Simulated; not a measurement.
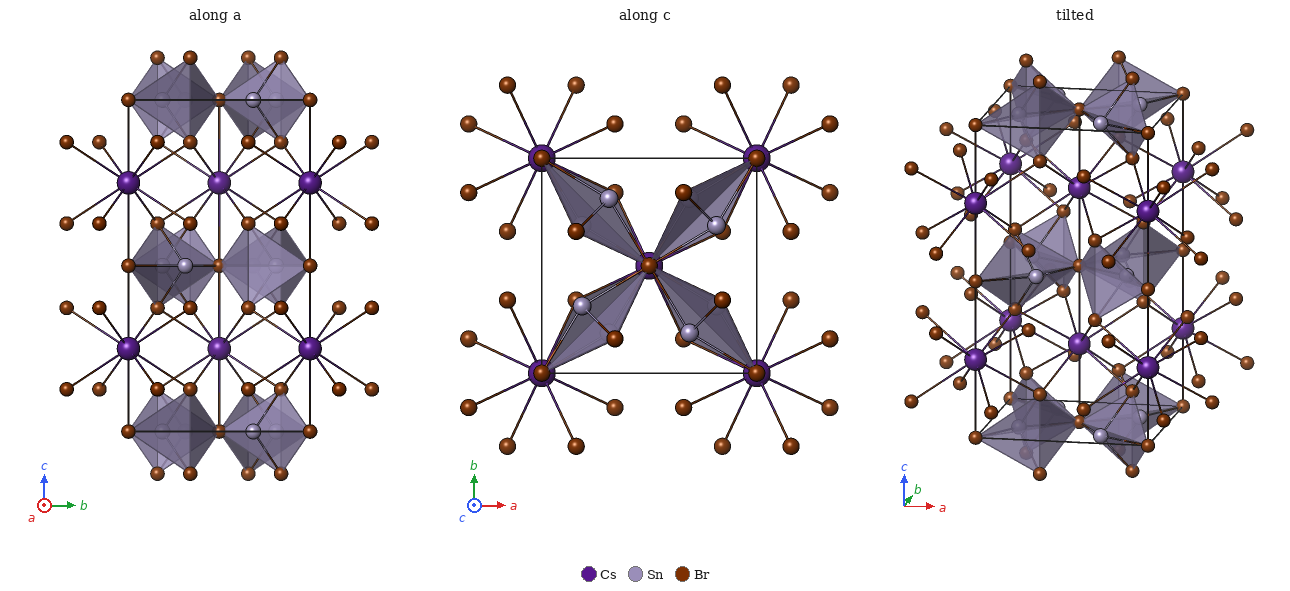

An orthographic polyhedral view of the structure, along the a axis, along the c axis and slightly off an axis. The lines enclose the conventional unit cell; boundary atoms appear with their images. A few atoms beyond the faces are included.

Cell constants: a = 8.575 Å, b = 8.575 Å, c = 15.653 Å, α = 90.00°, β = 90.00°, γ = 90.00°.

The composition is CsSn2Br5.

Lattice type?

Answer. Body-centred tetragonal.

Describe the environment of the Sn atoms.

Answer. Each Sn has four Br at about 2.7 to 3.1 Å.

In how many dimensions do the bonds extend?

Answer. With all bonds counted the structure is a three-dimensional framework. Leaving out the bonds to Cs, what remains is Sn2Br5 layers parallel to (001).

The cell started as a structure listed in the Materials Project. Earlier steps of the study may have refined or changed the cell and positions. It went into a calculation with the program.

Timing: the PBE band structure behind this (16 atoms in its input) took 11 s (wall time) on one NVIDIA H100 GPU, with 2 threads of AMD EPYC 7R13 (Zen 3). The host was shared, and the program was a development build.
